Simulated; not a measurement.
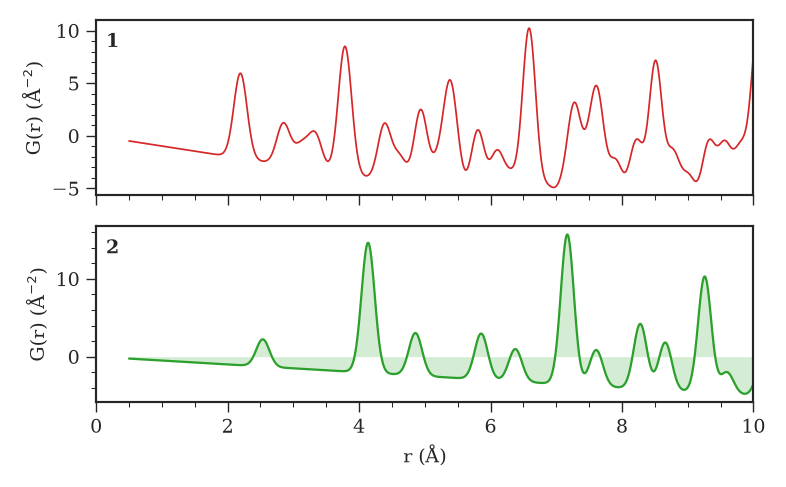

Simulated X-ray pair distribution function, G(r) = R(r)/r − 4πρ₀r, summed over the atomic distances of the structure with each pair weighted by the product of the atomic numbers (X-ray weights at Q = 0); every distance is a Gaussian of σ = 0.10 Å.

Candidate structures:

A. 
```
Fe S
1.0
     5.38000    0.00000    0.00000
     0.00000    5.38000    0.00000
     0.00000    0.00000    5.38000
Fe S
4 8
Cartesian
  0.0000 0.0000 0.0000
  2.6900 0.0000 2.6900
  2.6900 2.6900 0.0000
  0.0000 2.6900 2.6900
  1.8184 1.8184 1.8184
  0.8716 3.5616 4.5084
  4.5084 0.8716 3.5616
  3.5616 4.5084 0.8716
  3.5616 3.5616 3.5616
  4.5084 1.8184 0.8716
  0.8716 4.5084 1.8184
  1.8184 0.8716 4.5084
```

B. 
Space group F-43m (No. 216). a = 5.858 Å, b = 5.858 Å, c = 5.858 Å, α = 90.00°, β = 90.00°, γ = 90.00°
```
atom  site  symmetry       x       y       z
  Hg    4a      -43m  0.0000  0.0000  0.0000
   S    4c      -43m  0.2500  0.7500  0.7500
```

All cells are input geometries of electronic-structure calculations (not necessarily at equilibrium).

Q: Which PDF belongs to which candidate?

A: curve 1 is A (FeS2, first clear peaks at 2.20 Å (Fe–S) and 2.86 Å (S–S)); curve 2 is B (HgS, first clear peaks at 2.54 Å (Hg–S) and 4.14 Å (Hg–Hg)).

Time and hardware: of two timed runs behind this (inputs of 2 to 12 atoms), the shorter needed 0.58 s of wall time and the longer 12 s, on 2 threads of AMD EPYC 9R14 (Zen 4) or Intel Xeon Platinum 8375C (Ice Lake). The hosts were shared, so the times are rough. The program was a development build.
